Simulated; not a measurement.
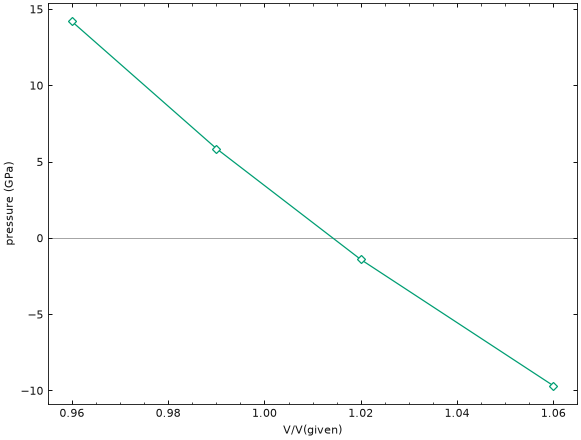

Plotted: pressure against V/V(given).

How it was computed, with an electronic-structure code: periodic Kohn-Sham DFT of a crystal at fixed atoms, scaled to the stated factor times the given cell; pressure positive in compression, energy less spherical unpolarised free atoms. Level: PBE.

For which of these solids was it computed?
A. BN, P6_3/mmc (No. 194), 9.0 Å³/atom
B. MgF₂, P4_2/mnm (No. 136), 10.7 Å³/atom
C. InP, Fm-3m (No. 225), 23.3 Å³/atom
D. Ir, Fm-3m (No. 225), 14.1 Å³/atom

A, BN: pressure from −9.7 GPa to 14.2 GPa. The others give: Ir, pressure from −11.0 GPa to 37.1 GPa; MgF₂, pressure from 0.0 GPa to 11.5 GPa; InP, pressure from −7.607 GPa to −2.045 GPa.

For BN, limits of the calculation: shape and atomic fractions are frozen while scaling, which makes layered, chain and framework solids too stiff.

For InP, limits of the calculation: the volumes run don't bracket the minimum of the energy, so any equilibrium value is extrapolated.

For Ir, limits of the calculation: no spin-orbit coupling on heavy atoms.

For MgF₂, limits of the calculation: the volumes run don't bracket the minimum of the energy, so any equilibrium value is extrapolated; shape and atomic fractions are frozen while scaling, which makes layered, chain and framework solids too stiff.

Run times: 29 timed runs behind this took 1.6 to 21 s of wall time each (median 5 s), on 1 to 2 threads of AMD EPYC 7R43 (Zen 3) or Arm Neoverse V1. Launch command of the longest: `dft run input.yaml --threads 1 --pin off --max-ram 3072MiB --backend cpu --events-out ev --progress --plain --runs-dir out`. The hosts were shared with other jobs. The program was a development build.
